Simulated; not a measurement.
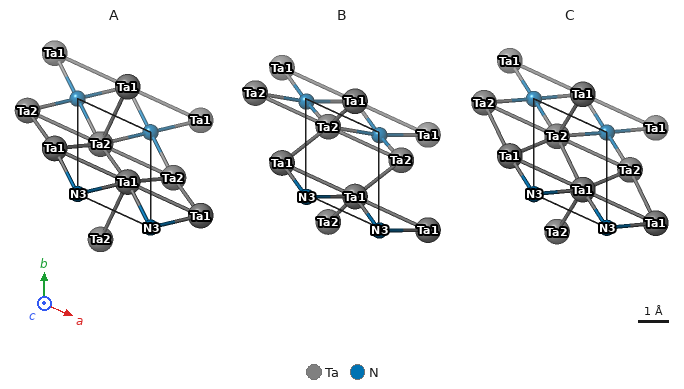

3 geometries from one relaxation of crystalline Ta₂N (set up in P1), in shuffled order. Style: ball-and-stick. Shown: the cell of the calculation, along the c axis.

Case: all atoms moved at random, sigma 0.25 Å for each component, cell strained at random, sigma 0.06; relaxed back.

Theory: DFT PBE, scalar-relativistic, plane waves, PAW. Settings: plane-wave cutoff 420 eV; k-point mesh 12 × 12 × 8; occupations gaussian; smearing width 0.15 eV; no spin polarisation; atoms relaxed in a fixed cell; force threshold 0.01 eV/Å; at most 80 steps.

> Put them in the order of the run, from the start to the converged end.

B, C, A. They are steps 0, 2, 8, at +1455 meV per atom, +90.7 meV per atom relative to the last. After 8 geometry steps the energy has fallen by 1455 meV per atom. Largest force component: 12 eV/Å at the start, 0.00075 eV/Å at the end. The largest move is that of Ta2, 0.59 Å roughly along −b. By element the largest moves are Ta 0.59 Å, N 0.21 Å. The cell stays as it was. Among the contacts that change: Ta1–Ta2 3.162 → 4.099 Å, Ta1–Ta2 (another image) 3.760 → 2.910 Å, Ta1–Ta2 (another image) 2.307 → 3.130 Å, Ta1–N3 2.767 → 2.204 Å. New near contacts form, among them: Ta1–N3 (2.77 → 2.20 Å), Ta2–N3 (2.71 → 2.20 Å). Bond angles that change, for instance: Ta2–Ta1–N3 127.4° → 95.9°, Ta1–Ta2–N3 141.9° → 158.7°, Ta2–Ta1–N3 124.6° → 109.8°. The space group (tolerance 0.01 Å) goes from P1 (No. 1) to P-1 (No. 2). The run took 3.8 min on 2 threads of Arm Neoverse V1, on a shared host, peak memory 0.72 GiB.
